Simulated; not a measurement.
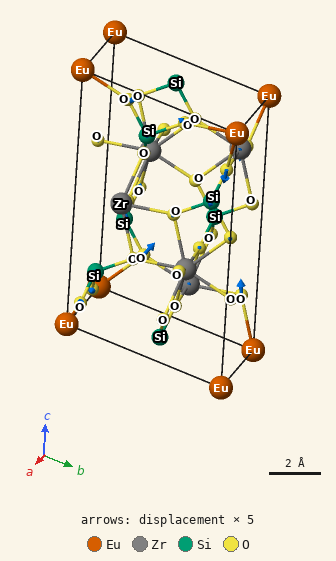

This is a relaxation of a defect cell of composition EuZr$_{5}$Si$_{6}$O$_{24}$. The starting structure is drawn; blue arrows show the displacements, 5 times their true length.

The picture is a ball-and-stick view of the cell of the calculation, seen slightly off an axis.

The calculation used an electronic-structure code, DFT PBE+U, scalar-relativistic, plane waves, PAW. (plane-wave cutoff 420 eV; k-point mesh 2 × 2 × 2; occupations gaussian; smearing width 0.02 eV; U Eu 6.0 eV; collinear spin; atoms relaxed in a fixed cell; force threshold 0.03 eV/Å; at most 40 steps)

Question: What did the optimiser do to the structure, and how much energy did it gain?

Answer: After 7 geometry steps the energy has fallen by 0.792 eV per cell of the calculation. Largest force component: 2.6 eV/Å at the start, 0.0037 eV/Å at the end. The largest moves, 0.14 Å, are those of O atoms. Largest moves by element: O 0.14 Å, Si 0.05 Å, Zr 0.02 Å. Eu stays in place. The lattice vectors keep their values. Among the contacts that change: Eu–O 2.283 → 2.419 Å, Eu–O 2.153 → 2.213 Å, Eu–Si 3.012 → 3.064 Å, O–Zr 2.283 → 2.254 Å. Among the angles between lasting bonds that change: O–Si–O 97.0° → 103.3°, Zr–O–Si 149.7° → 156.0°, O–Si–O 97.0° → 92.0°.

Limits of the set-up: the k-point mesh may be coarse for a cell with partly filled bands; the periodic images lie only 6.7 Å apart, so the values are limited by the cell's size.

A run of the PBE+U relaxation behind this (36 atoms in its input) took 2.3 min (wall time) on 8 threads of Arm Neoverse V1, with a peak memory of 3 GiB. The command was `dft run input.yaml --threads 8 --pin off --max-ram 16384MiB --backend cpu --events-out ev --progress --plain --runs-dir out`. The host was shared, and the program was a development build.
